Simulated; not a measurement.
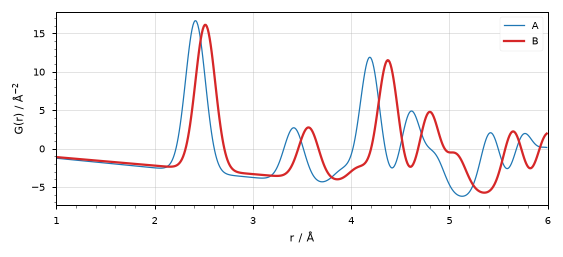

Simulated X-ray pair distribution function, G(r) = R(r)/r − 4πρ₀r, summed over the atomic distances of the structure with each pair weighted by the product of the atomic numbers (X-ray weights at Q = 0); every distance is a Gaussian of σ = 0.10 Å. Both curves are of Co in space group P6_3/mmc, for two cells of different size. A: the geometry relaxed with DFT, LDA (PW92), plane waves (420 eV) with PAW, scalar-relativistic; B: the input geometry of an electronic-structure calculation (not necessarily at equilibrium).

### How does the volume of B compare with that of A?

Cell B is larger: the volume of B is 13.3 % above that of A (10.01 and 11.34 Å³ per atom), a mean linear change of 4.2 %. The shortest distance is 2.411 Å in A and 2.511 Å in B.

### Give both cells.

Cell A: a = 2.427 Å, b = 2.427 Å, c = 3.923 Å, α = 90.00°, β = 90.00°, γ = 120.00°
Cell B: a = 2.533 Å, b = 2.533 Å, c = 4.083 Å, α = 90.00°, β = 90.00°, γ = 120.00°

Timing: of two timed runs behind this (inputs of 2 atoms), the shorter took 4.5 s of wall time and the longer 58 s, on 4 threads (processor not recorded). The program was a development build.
